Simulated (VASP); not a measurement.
**Single-point calculation, with input and output: Ge (part 1 of 2)**

Ge (Fd-3m, 16 atoms in the cell), computed with Kohn-Sham DFT of a periodic cell, PBEsol, VASP PAW PBE potentials, recommended, no spin polarisation (VASP 6.6.1).

The structure derives from an entry of the Crystallography Open Database. The run did not end well. It belongs to a series of runs on one base structure; here: grid = ENCUT=350 dk=0.9 cell=2x2x2 ISMEAR=0 SIGMA=0.05 LREAL=Auto EDIFF=1e-06.

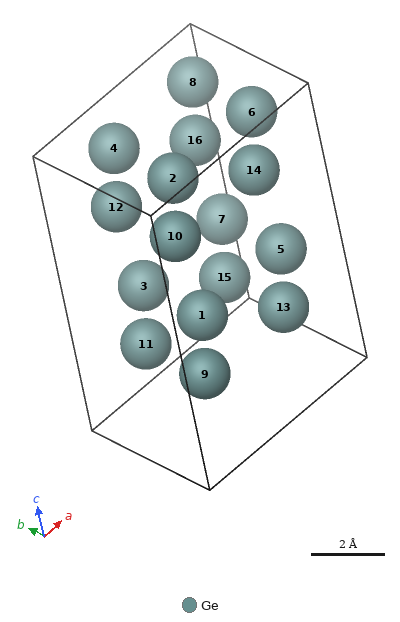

Figure 1. The structure as given in the input (spheres-only view of the cell of the calculation, seen slightly off an axis; atoms are numbered from 1 in the order of the input). An atom can appear more than once, as a periodic image.

## Outcome

```csv
quantity,value
outcome,not converged
space group (tolerance 0.01 Å),Fd-3m (227)
electrons treated,224
free energy,−76.8590 eV
gap on the k-point mesh,none (metallic)
pressure,1.22 GPa
largest force (length of the vector),under 0.001 eV/Å
hardware,"1 thread of AMD EPYC (Zen 5), 176 GiB of memory available, shared host"
```

## What went wrong

Settings noted for this run: grid = ENCUT=350 dk=0.9 cell=2x2x2 ISMEAR=0 SIGMA=0.05 LREAL=Auto EDIFF=1e-06. The run did not converge. Its last values aren't those of a finished run.

## INCAR
```
SYSTEM = Ge
PREC     = Accurate       ! precision mode
ENCUT    = 350            ! plane-wave cutoff, eV
EDIFF    = 1E-6           ! SCF threshold, eV
ISMEAR   = 0              ! smearing method
SIGMA    = 0.05           ! smearing width, eV
LREAL    = Auto         
LASPH    = .TRUE.         ! aspherical terms in the spheres
NELM     = 120            ! most SCF steps
ALGO     = Fast           ! electronic algorithm
ISIF     = 2              ! what is computed and relaxed
LWAVE    = .FALSE.        ! write WAVECAR
LCHARG   = .FALSE.        ! write CHGCAR
GGA      = PS             ! functional
NBANDS   = 120            ! bands
```

## KPOINTS
```
regular mesh
0
G
  2 2 2
  0 0 0
```

## POSCAR
```
Ge
1.0
    0.0000000000      5.6578200000      5.6578200000
    5.6578200000      0.0000000000      5.6578200000
    5.6578200000      5.6578200000      0.0000000000
Ge
16
Direct
    0.3750000000      0.3750000000      0.3750000000
    0.3750000000      0.3750000000      0.8750000000
    0.3750000000      0.8750000000      0.3750000000
    0.3750000000      0.8750000000      0.8750000000
    0.8750000000      0.3750000000      0.3750000000
    0.8750000000      0.3750000000      0.8750000000
    0.8750000000      0.8750000000      0.3750000000
    0.8750000000      0.8750000000      0.8750000000
    0.2500000000      0.2500000000      0.2500000000
    0.2500000000      0.2500000000      0.7500000000
    0.2500000000      0.7500000000      0.2500000000
    0.2500000000      0.7500000000      0.7500000000
    0.7500000000      0.2500000000      0.2500000000
    0.7500000000      0.2500000000      0.7500000000
    0.7500000000      0.7500000000      0.2500000000
    0.7500000000      0.7500000000      0.7500000000
```

Command:
```bash
cat potpaw_PBE.64/Ge_d/POTCAR > POTCAR
mpirun -np 1 vasp_std > vasp.out
```

## OSZICAR
```
N       E                     dE             d eps       ncg     rms          rms(c)
DAV:   1     0.316687091358E+04    0.31669E+04   -0.79722E+04   816   0.427E+03
DAV:   2     0.641283693039E+03   -0.25256E+04   -0.24837E+04   720   0.108E+03
DAV:   3     0.865474216987E+01   -0.63263E+03   -0.61976E+03   760   0.284E+02
DAV:   4    -0.733717925736E+02   -0.82027E+02   -0.77009E+02   816   0.103E+02
DAV:   5    -0.780237683494E+02   -0.46520E+01   -0.45643E+01   776   0.244E+01    0.986E+00
RMM:   6    -0.772055956123E+02    0.81817E+00   -0.16918E+00   843   0.495E+00    0.565E+00
RMM:   7    -0.768001964848E+02    0.40540E+00   -0.11469E+00   854   0.407E+00    0.483E-01
RMM:   8    -0.768353586416E+02   -0.35162E-01   -0.28540E-01   866   0.186E+00    0.369E-01
RMM:   9    -0.768441823043E+02   -0.88237E-02   -0.71944E-02  1038   0.809E-01    0.393E-01
RMM:  10    -0.768463064960E+02   -0.21242E-02   -0.16086E-02   961   0.273E-01    0.190E-01
[... 100 further cycles ...]
RMM: 111    -0.768588365763E+02   -0.22045E-04   -0.21841E-04   337   0.186E-03    0.484E-04
RMM: 112    -0.768588577288E+02   -0.21152E-04   -0.21367E-04    76   0.169E-03    0.157E-04
RMM: 113    -0.768588784286E+02   -0.20700E-04   -0.20814E-04   200   0.253E-03    0.234E-04
RMM: 114    -0.768588987436E+02   -0.20315E-04   -0.20342E-04    81   0.232E-03    0.229E-04
RMM: 115    -0.768589185870E+02   -0.19843E-04   -0.19865E-04   113   0.246E-03    0.242E-04
RMM: 116    -0.768589379717E+02   -0.19385E-04   -0.19353E-04   137   0.147E-03    0.200E-04
RMM: 117    -0.768589567519E+02   -0.18780E-04   -0.18848E-04    60   0.154E-03    0.354E-04
RMM: 118    -0.768589751007E+02   -0.18349E-04   -0.18424E-04    61   0.195E-03    0.523E-04
RMM: 119    -0.768589930092E+02   -0.17909E-04   -0.17994E-04    92   0.259E-03    0.632E-04
RMM: 120    -0.768590106650E+02   -0.17656E-04   -0.17564E-04   193   0.218E-03
   1 F= -.76859011E+02 E0= -.76853162E+02  d E =-.116979E-01
```

## Parts of OUTCAR
```
SYSTEM = Ge
   PREC = Accurate
   ENCUT = 350
   EDIFF = 1E-6
   ISMEAR = 0
   LREAL = Auto
   LASPH = .TRUE.
   NELM = 120
   ISIF = 2
   GGA = PS

 Found      3 irreducible k-points:

 Following reciprocal coordinates:
            Coordinates               Weight
  0.000000  0.000000  0.000000      1.000000
  0.500000  0.000000  0.000000      4.000000
  0.500000  0.500000  0.000000      3.000000
   k-points           NKPTS =      3   k-points in BZ     NKDIM =      3   number of bands    NBANDS=    120
   number of dos      NEDOS =    301   number of ions     NIONS =     16
   total plane-waves  NPLWV = 125000
   dimension x,y,z NGX =    50 NGY =   50 NGZ =   50
   dimension x,y,z NGXF=   100 NGYF=  100 NGZF=  100
   ions per type =              16
   NGX,Y,Z   is equivalent  to a cutoff of  10.39, 10.39, 10.39 a.u.
   NGXF,Y,Z  is equivalent  to a cutoff of  20.78, 20.78, 20.78 a.u.
 SYSTEM =  Ge
   PREC   = accura    normal or accurate (medium, high low for compatibility)
   ISTART =      0    job   : 0-new  1-cont  2-samecut
   ICHARG =      2    charge: 1-file 2-atom 10-const
   ISPIN  =      1    spin polarized calculation?
   LNONCOLLINEAR =      F non collinear calculations
   LSORBIT =      F    spin-orbit coupling
   LASPH  =      T    aspherical Exc in radial PAW
   ENCUT  =  350.0 eV  25.72 Ry    5.07 a.u.  12.21 12.21 12.21*2*pi/ulx,y,z
   NELM   =    120;   NELMIN=  2; NELMDL= -5     # of ELM steps
   EDIFF  = 0.1E-05   stopping-criterion for ELM
   LREAL  =      T    real-space projection
   EDIFFG = 0.1E-04   stopping-criterion for IOM
   NSW    =      0    number of steps for IOM
   IBRION =     -1    ionic relax: 0-MD 1-quasi-New 2-CG
   NFREE  =      0    steps in history (QN), initial steepest desc. (CG)
   ISIF   =      2    stress and relaxation
   ISYM   =      2    0-nonsym 1-usesym 2-fastsym
   POTIM  = 0.5000    time-step for ionic-motion
   TEBEG  =    0.0;   TEEND  =   0.0 temperature during run
   PSTRESS=    0.0 pullay stress
   NELECT =     224.0000    total number of electrons
   NUPDOWN=      -1.0000    fix difference up-down
   EMIN   =  10.00;   EMAX   =-10.00  energy-range for DOS
   EFERMI =   0.00;   METHOD = LEGACY
   ISMEAR =     0;   SIGMA  =   0.05  broadening in eV -4-tet -1-fermi 0-gaus
   EFERMI_NEDOS =   21; number of points for ismear=-14 and -15
   IALGO  =     68    algorithm
   IMIX   =      4    mixing-type and parameters
     AMIX     =   0.40;   BMIX     =  1.00
     AMIX_MAG =   1.60;   BMIX_MAG =  1.00
  volume/ion in A,a.u.               =      22.64       152.78
  Fermi-wavevector in a.u.,A,eV,Ry     =   1.394756  2.635708 26.468033  1.945346
  Thomas-Fermi vector in A             =   2.518275
   LORBIT       =      0    0 simple, 1 ext, 2 COOP (PROOUT), +10 PAW based schemes
   GGA     = PS    functional components
   LHFCALC =     F    Hartree Fock is set to
   AEXX    =    0.0000 exact exchange contribution
   IVDW    =     0    specifies the selected vdW correction
   LEPSILON=     F    determine dielectric tensor
   LRPA    =     F    only Hartree local field effects (RPA)
 non-spin polarized calculation
 RMM-DIIS sequential band-by-band and
 Gauss-broadening in eV      SIGMA  =   0.05
  energy-cutoff  :      350.00
  volume of cell :      362.22
 maximum number of plane-waves:      5410
 NGX is ok and might be reduce to    50
   NGX = 25   NGY = 25   NGZ = 25

 number of electron     223.9999944 magnetization

 Free energy of the ion-electron system (eV)
  ---------------------------------------------------
  ext. energy  EPLUGINS =         0.00000000
  ---------------------------------------------------
  free energy    TOTEN  =       -76.85901067 eV

  energy without entropy =      -76.84731279  energy(sigma->0) =      -76.85316173

 E-fermi :   4.9320     XC(G=0): -10.0991     alpha+bet :-10.4155

 val. band max:        4.9126531684   @ k =   0.0000   0.0000   0.0000
 cond. band min:       5.0225965259   @ k =   0.0000   0.0000   0.0000
 fundamental gap:      0.1099433575
 Fermi energy:         4.9320120136

 k-point     1 :       0.0000    0.0000    0.0000
  band No.  band energies     occupation
      1     -19.8538      2.00000
      2     -19.8538      2.00000
      3     -19.8538      2.00000
      4     -19.8538      2.00000
      5     -19.8538      2.00000
      6     -19.8538      2.00000
      7     -19.8444      2.00000
      8     -19.8444      2.00000
      9     -19.8444      2.00000
     10     -19.8444      2.00000
     11     -19.8444      2.00000
     12     -19.8444      2.00000
     13     -19.8444      2.00000
     14     -19.8444      2.00000
     15     -19.8199      2.00000
     16     -19.8199      2.00000
     17     -19.8199      2.00000
     18     -19.8022      2.00000
     19     -19.8022      2.00000
     20     -19.8022      2.00000
     21     -19.8022      2.00000
     22     -19.7841      2.00000
     23     -19.7841      2.00000
     24     -19.7685      2.00000
     25     -19.7685      2.00000
     26     -19.7685      2.00000
     27     -19.7685      2.00000
     28     -19.7685      2.00000
     29     -19.7685      2.00000
     30     -19.7420      2.00000
     31     -19.7420      2.00000
     32     -19.7420      2.00000
     33     -19.7420      2.00000
     34     -19.7420      2.00000
     35     -19.7420      2.00000
     36     -19.7420      2.00000
     37     -19.7420      2.00000
     38     -19.6682      2.00000
     39     -19.6682      2.00000
     40     -19.6682      2.00000
     41     -19.6682      2.00000
     42     -19.6682      2.00000
     43     -19.6682      2.00000
     44     -19.6104      2.00000
     45     -19.6104      2.00000
     46     -19.6104      2.00000
     47     -19.6103      2.00000
     48     -19.6103      2.00000
     49     -19.6103      2.00000
     50     -19.6062      2.00000
     51     -19.6062      2.00000
     52     -19.6062      2.00000
     53     -19.6062      2.00000
     54     -19.6062      2.00000
     55     -19.6062      2.00000
     56     -19.6062      2.00000
     57     -19.6062      2.00000
     58     -19.5922      2.00000
     59     -19.5922      2.00000
     60     -19.5922      2.00000
     61     -19.5922      2.00000
     62     -19.5715      2.00000
     63     -19.5715      2.00000
     64     -19.5715      2.00000
     65     -19.5580      2.00000
     66     -19.5580      2.00000
     67     -19.5304      2.00000
     68     -19.5304      2.00000
     69     -19.5304      2.00000
     70     -19.5304      2.00000
     71     -19.5304      2.00000
     72     -19.5304      2.00000
     73     -19.5304      2.00000
     74     -19.5304      2.00000
     75     -19.5163      2.00000
     76     -19.5163      2.00000
     77     -19.5163      2.00000
     78     -19.5163      2.00000
     79     -19.5163      2.00000
     80     -19.5163      2.00000
     81      -7.8950      2.00000
     82      -5.7939      2.00000
     83      -5.7939      2.00000
     84      -5.7939      2.00000
     85      -5.7939      2.00000
     86      -3.9968      2.00000
     87      -3.9968      2.00000
     88      -3.9968      2.00000
     89      -3.9968      2.00000
     90      -3.9968      2.00000
     91      -3.9968      2.00000
     92      -2.7269      2.00000
     93      -2.7269      2.00000
     94      -2.7269      2.00000
     95      -2.7269      2.00000
     96       1.8093      2.00000
     97       1.8093      2.00000
     98       1.8093      2.00000
     99       1.8093      2.00000
    100       1.8093      2.00000
    101       1.8093      2.00000
    102       3.4935      2.00000
    103       3.4935      2.00000
    104       3.4935      2.00000
    105       3.4935      2.00000
    106       3.4935      2.00000
    107       3.4935      2.00000
    108       3.4935      2.00000
    109       3.4935      2.00000
    110       4.9069      1.52290
    111       4.9073      1.51511
    112       4.9073      1.51479
    113       4.9127      1.41600
    114       5.0226      0.01040
    115       5.0226      0.01040
    116       5.0226      0.01040
    117       5.4456      0.00000
    118       5.5564      0.00000
    119       5.5564      0.00000
    120       5.5564      0.00000
```
